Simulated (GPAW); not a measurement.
Input of the run:

```python
from ase import Atoms
from ase.dft.bandgap import bandgap
from ase.io import write
from ase.units import GPa
from gpaw import GPAW, PW

atoms = Atoms(['I', 'I', 'Ag', 'Ag'],
              cell=[[4.59, 0.0, 0.0],
                    [-2.295, 3.9750566034, 0.0],
                    [0.0, 0.0, 7.52]],
              scaled_positions=[[0.3333333333, 0.6666666667, 0.5],
                                [0.6666666667, 0.3333333333, 0.0],
                                [0.3333333333, 0.6666666667, 0.13],
                                [0.6666666667, 0.3333333333, 0.63]],
              pbc=True)

calc = GPAW(mode=PW(600),
            xc='LDA',
            kpts={'size': (5, 5, 3), 'gamma': True},
            occupations={'name': 'fermi-dirac', 'width': 0.05},
            nbands=41,
            convergence={'density': 1e-05, 'energy': 1e-05},
            maxiter=150,
            txt='gpaw.txt')
atoms.calc = calc
energy = atoms.get_potential_energy()
forces = atoms.get_forces()
stress = atoms.get_stress()
calc.write('gs.gpw')
write('result.traj', atoms)
print(f'Energy: {energy:.6f} eV')
print('Forces (eV/A):')
print(forces.round(4))
print('Stress (GPa):', (stress / GPa).round(3))
print('Fermi level:', round(calc.get_fermi_level(), 4), 'eV')
print(f'Gap: {bandgap(calc)[0]:.4f} eV, direct: {bandgap(calc, direct=True)[0]:.4f} eV')

path = atoms.cell.bandpath('GMKGALHA,LM,KH', npoints=100, eps=1e-4)
bs_calc = calc.fixed_density(kpts=path, symmetry='off', nbands=66,
                             convergence={'bands': 'CBM+6.0', 'eigenstates': 1e-6}, txt='bands.txt')
bs = bs_calc.band_structure()
bs.write('bs.json')
print(f'Gap on the path: {bandgap(bs_calc)[0]:.4f} eV')
```

System: wurtzite AgI, space group P6_3mc, 4 atoms in the cell.

Level of theory: LDA, the program's PAW data sets (release 1.2.1) made for this functional, no spin polarisation, no spin-orbit coupling, 5×5×3 k mesh, 600 eV cutoff, Fermi-Dirac smearing of 0.05 eV; code GPAW 26.7.0.

What does the calculation give for the electronic structure? The path is Γ–M–K–Γ–A–L–H–A|L–M|K–H.

A semiconductor. The gap along this path is 1.09 eV and direct: both edges lie at Γ. Two bands meet at the valence-band top at Γ: it is doubly degenerate (spin aside). The next level lies only 0.04 eV lower. The top valence band spans 1.4 eV and the lowest conduction band 3.2 eV. The direct gaps are 3.83 eV at M, 4.91 eV at H and 1.09 eV at Γ.

Spin-orbit coupling is left out, which matters for I. LDA, GGA and most meta-GGA functionals understate gaps.

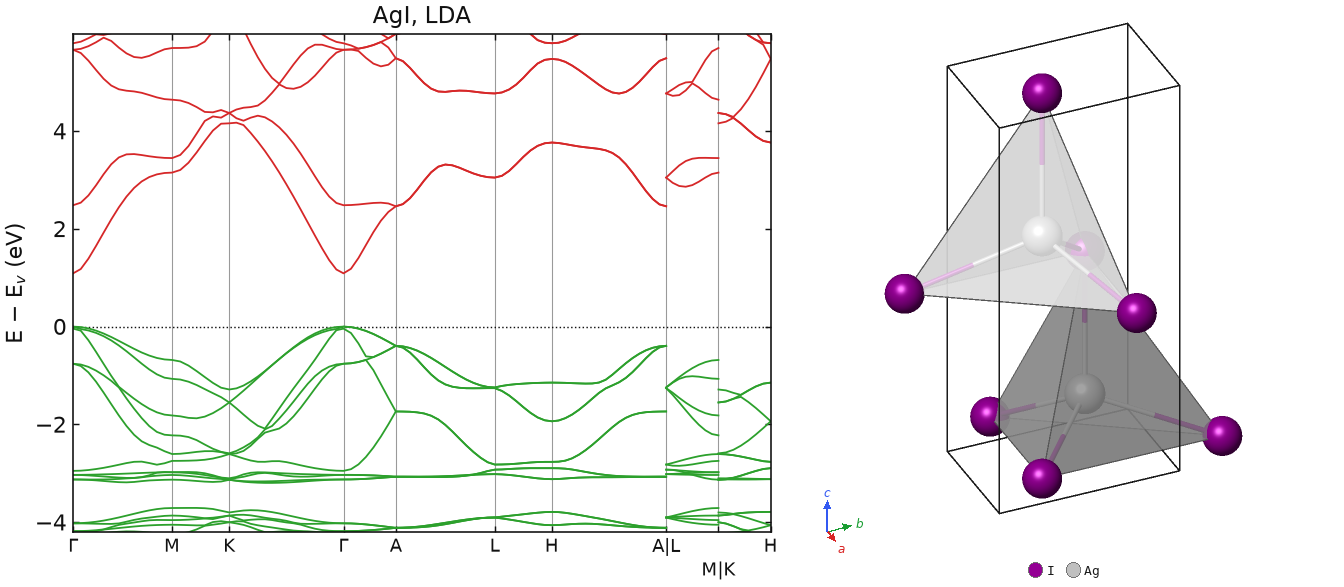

Band structure, beside the structure. Energies are counted from the top of the valence band.

Cost: the LDA band structure behind this (4 atoms in its input) needed 6.5 min of wall time on one thread of Arm Neoverse V2. The host was shared, so the time is rough.
